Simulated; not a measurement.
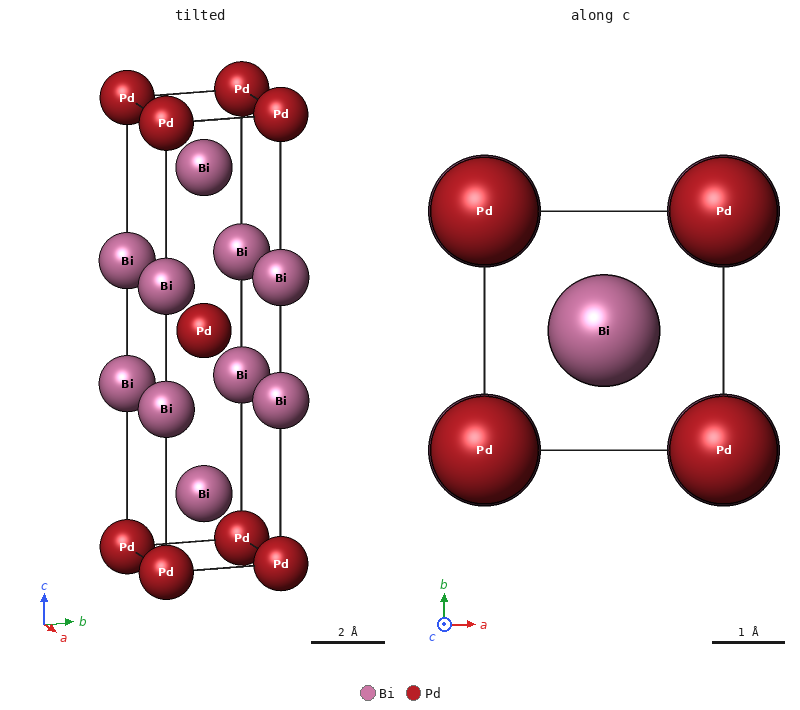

View slightly off an axis and along the c axis, drawn as a spheres-only model. The frame is the conventional unit cell; atoms at its boundary are shown with their periodic copies.

Q: What is the chemical formula?

A: Bi₂Pd. The cell holds 4 Bi, 2 Pd, counting shared atoms by their share.

Q: What are the crystal system and the lattice centring?

A: Body-centred tetragonal.

Q: Which space group does it belong to?

A: I4/mmm (No. 139), with Bi on 4e and Pd on 2a.

Its origin is a structure as deposited in the Crystallography Open Database. The structure drawn was relaxed with DFT PBEsol, scalar-relativistic, plane waves, PAW.

Time and hardware: a run of the PBEsol cell relaxation behind this took 4 min on one thread of Intel Xeon Platinum 8488C (Sapphire Rapids). Shared host; development build.
